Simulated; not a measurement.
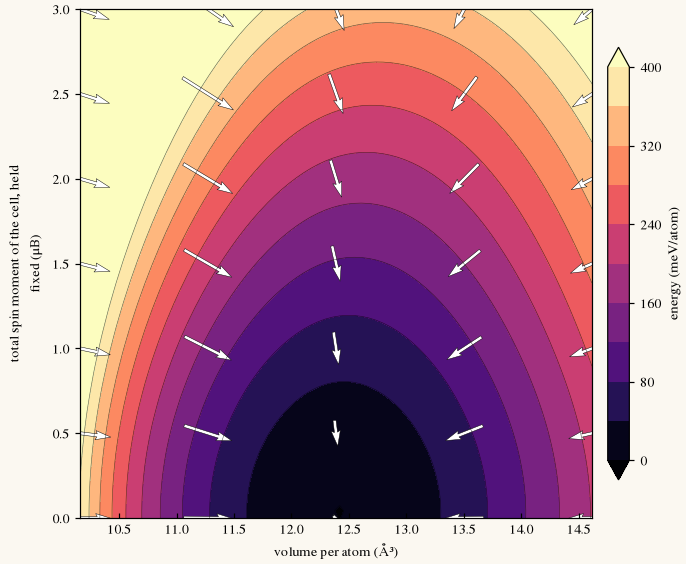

Energy landscape of TaNi3 (I4/mmm, No. 139; 4 atoms in the cell). The energy is mapped over volume and a fixed ferromagnetic moment. First axis: volume per atom. Second axis: total spin moment of the cell, held fixed. Nothing is relaxed (shape and fractional coordinates fixed). The scan uses a 5 × 7 grid. Points are written as (first, second). All energies are given in meV/atom relative to the lowest grid point. The moment is held fixed and parallel; antiferromagnetic orders weren't tried. Method: DFT PBE, scalar-relativistic, plane waves, PAW. Settings: cutoff 520 eV, k-mesh 16×16×16, gaussian smearing 0.15 eV.

In the figure: filled contours, arrows along the force (downhill), their lengths compressed, one colour for all values above the top of the scale. Between grid points the surface is interpolated. 

**What does the map say about the system?**

The lowest grid point is at (12.39 Å³, 0.0 μB). It lies on the edge of the map, which is a mirror line here (the non-magnetic state). The highest grid point, (10.16 Å³, 3.0 μB), lies 866 meV/atom above the lowest.

The whole map (35 points run) took 28 min on 4 threads of Arm Neoverse V1 (shared host).
